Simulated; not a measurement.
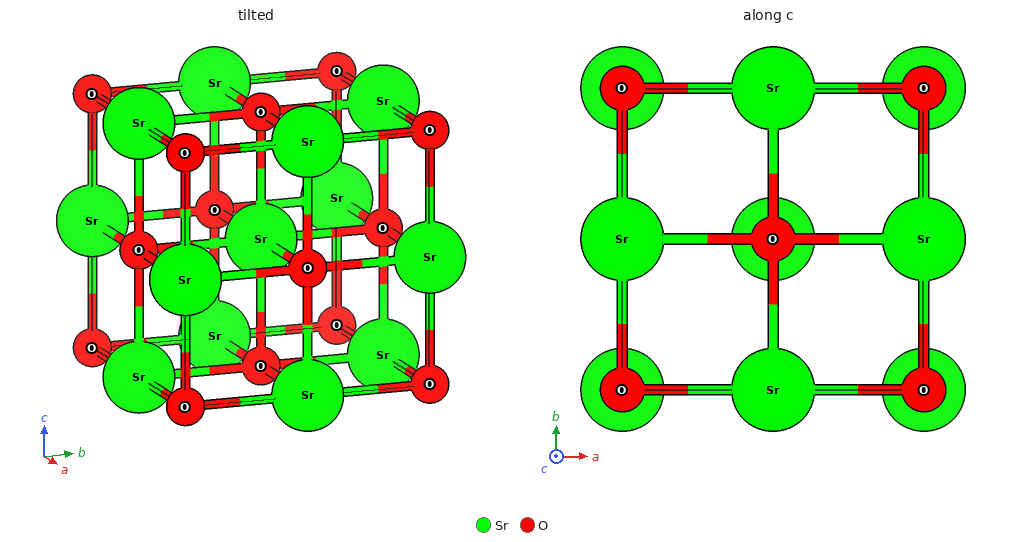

We look at a ball-and-stick model of the crystal slightly off an axis and along the c axis. The conventional unit cell is drawn as a box. Cell: a = 5.19 Å, b = 5.19 Å, c = 5.19 Å, α = 90.00°, β = 90.00°, γ = 90.00°.

Starting structure: a structure as deposited in the Crystallography Open Database. Earlier steps of the study may have refined or changed the cell and positions. It went into a calculation with the program.

> Describe the arrangement of the atoms.

Its composition is SrO. Its lattice is face-centred cubic, its space group Fm-3m (No. 225). Type of structure: rock salt (NaCl type). With Z = 4, the cell contains 4 Sr, 4 O. The coordination shell of Sr holds six O in an octahedral arrangement at about 2.6 Å. O is linked to six Sr in an octahedral arrangement at about 2.6 Å. The bonds build a three-dimensional framework.

All computed values are from DFT PBEsol, scalar-relativistic, plane waves, PAW. Settings: a kinetic-energy cutoff of 420 eV, k-points about 0.26 Å⁻¹ apart, Gaussian smearing of 0.02 eV, no spin polarisation.

> Is it conducting or gapped at this level?

An insulator at this level, with a gap of 3.22 eV, indirect.

> What are the atomic charges by Bader's partition?

Sr +1.48 e; O -1.48 e.

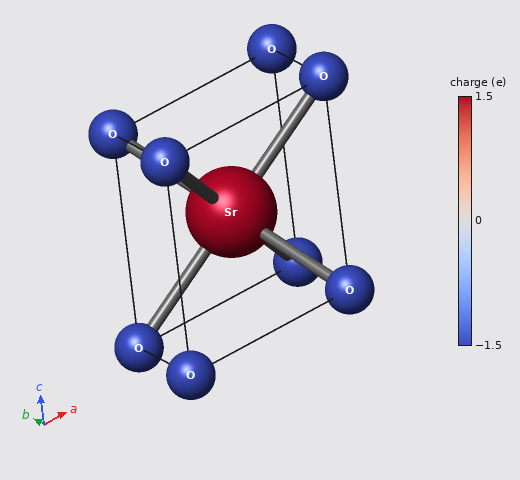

The atoms coloured by those charges. The run's cell of 2 atoms is drawn, so axes and origin can differ from the first picture.

> Can this geometry be taken as optimised?

No. All forces vanish to within 0.01 eV/Å. The pressure is -3.6 GPa, so the cell would contract.

Time and hardware: the PBEsol single point behind this (2 atoms in its input) needed 9.6 s (wall time) on one thread of Arm Neoverse V1, with a peak memory of 0.28 GiB. The command was `dft run input.yaml --threads 1 --pin off --max-ram 2560MiB --backend cpu --events-out ev --progress --plain --runs-dir out`. The host was shared, so the time is rough. The program was a development build.
